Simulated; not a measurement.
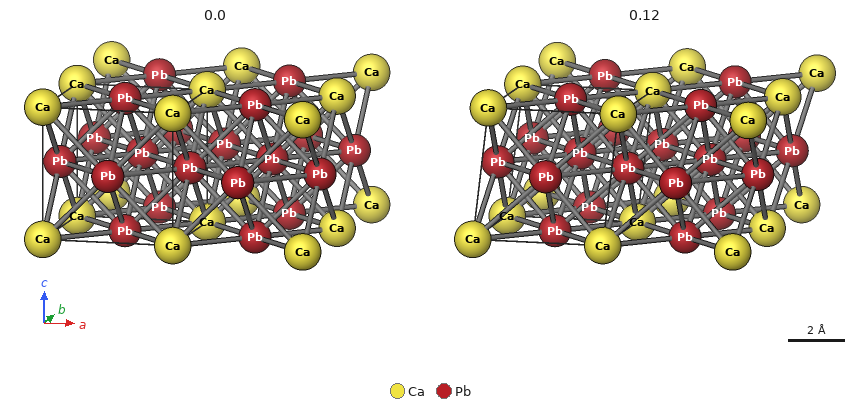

A crystal of CaPb₃ (set up in Pm-3m), under shear of c along a (cell held, atoms fixed by symmetry), with energies (extrapolated to zero smearing) counted from the relaxed crystal, which is the row at zero. The picture shows the first and the last member. The picture is a ball-and-stick view of the cell of the calculation, repeated 2 × 2 × 1 with one cell outlined, seen slightly off an axis.

Computed with an electronic-structure code: DFT PBEsol, scalar-relativistic, plane waves, PAW. Settings: plane-wave cutoff 420 eV; k-point mesh 12 × 12 × 12; occupations gaussian; smearing width 0.1 eV; no spin polarisation.

| strain | energy (meV/atom) | a (Å) | c (Å) |
| --- | --- | --- | --- |
| 0.0 | 0.00 | 4.862 | 4.862 |
| 0.02 | 0.93 | 4.862 | 4.862 |
| 0.04 | 3.78 | 4.862 | 4.865 |
| 0.06 | ? | ? | ? |
| 0.08 | 14.22 | 4.862 | 4.877 |
| 0.12 | 31.87 | 4.862 | 4.896 |

**Estimate the missing row from the others, and compare with the calculation.**

A parabola through three neighbouring rows (0.02, 0.04, 0.08) gives, with Lagrange weights, (−0.3333)(0.93) + (1.0000)(3.78) + (0.3333)(14.22) = 8.21 meV/atom. The calculation gives 8.25 meV/atom (a = 4.862 Å, c = 4.870 Å). The estimate is 0.04 meV/atom too low. From the first member to the last: Pb–Pb 3.438 → 3.650 Å, Ca–Pb 3.438 → 3.650 Å, Pb–Pb 3.438 → 3.238 Å.

The whole series:

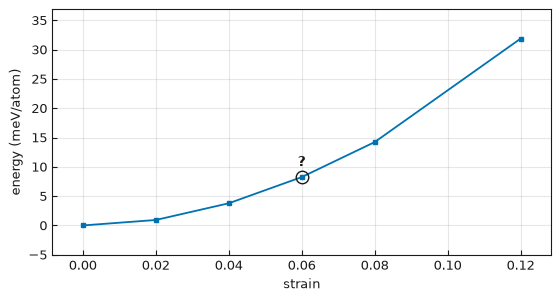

Each member starts from this one structure; whether another phase lies lower wasn't checked.

Time and hardware: 6 of the runs behind this (PBEsol single point; inputs of 4 atoms) took 14 to 84 s of wall time each (median 84 s), on one thread of Arm Neoverse V2. Launch command: `dft run input.yaml --threads 1 --pin off --max-ram 2560MiB --backend cpu --events-out ev --progress --plain --runs-dir out`. The hosts were shared, so the times are rough. The program was a development build.
